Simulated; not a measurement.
```yaml
crystal:
  lattice:
    - [-2.32647, -2.32647, 5.23315]
    - [-2.32647, -2.32647, -5.23315]
    - [4.65294, -4.65294, 0.00000]
  atoms:
    - { symbol: Na, position: [0.07525, 0.99437, 0.45536] }
    - { symbol: Na, position: [0.51448, 0.44154, 0.04517] }
    - { symbol: Na, position: [0.46842, 0.07049, 0.70230] }
    - { symbol: Na, position: [0.90574, 0.51583, 0.29517] }
    - { symbol: Gd, position: [0.51486, 0.56668, 0.54958] }
    - { symbol: Gd, position: [0.89529, 0.96067, 0.93635] }
    - { symbol: Gd, position: [0.46573, 0.94519, 0.19872] }
    - { symbol: Gd, position: [0.08619, 0.54999, 0.81351] }
    - { symbol: O, position: [0.11184, 0.79740, 0.06462] }
    - { symbol: O, position: [0.72260, 0.80293, 0.27499] }
    - { symbol: O, position: [0.20953, 0.25172, 0.76096] }
    - { symbol: O, position: [0.48931, 0.25618, 0.37333] }
    - { symbol: O, position: [0.86759, 0.71109, 0.68565] }
    - { symbol: O, position: [0.25889, 0.71039, 0.47507] }
    - { symbol: O, position: [0.77234, 0.25875, 0.98874] }
    - { symbol: O, position: [0.49063, 0.75612, 0.87468] }
```

Spin-polarised.

All numbers below come from DFT r2SCAN, scalar-relativistic, plane waves, PAW.

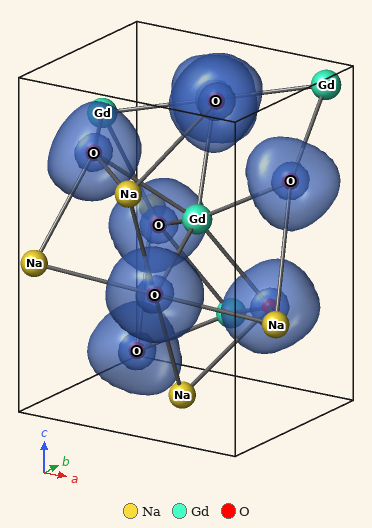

NaGdO2 (cell with a defect). Isosurface of the ELF at 0.7 (blue), seen slightly off an axis. Only the valence region is drawn (cores and ρ < 0.01 e/Å³ removed). Sticks mark near contacts.

In a PAW calculation such maps are meaningful between the atoms, not at the nuclei.

### Describe the localisation domains.

At this value the surface marks out eight regions wrapped around O (the valence shell of each), counted in one cell of 16 atoms. Any copies at cell faces, edges or corners count once.

Values along some short contacts:
Gd–O (2.16 Å): the ELF peaks at about 0.80 in the valence shell of O, 0.6 Å from its nucleus, and drops to about 0.20 between the two atoms: no localised pair shows between them. Na–O (2.24 Å): the ELF peaks at about 0.85 in the valence shell of O, 0.6 Å from its nucleus, and is about 0.10 at the midpoint (an ionic contact with no shared pair).

Time and hardware: the r2SCAN relaxation behind this (16 atoms in its input) took 3 min of wall time on 8 threads of Arm Neoverse V2, with a peak memory of 1.7 GiB. The command was `dft run input.yaml --threads 8 --pin off --max-ram 14336MiB --backend cpu --events-out ev --progress --plain --runs-dir out`. The host was shared, and the program was a development build.
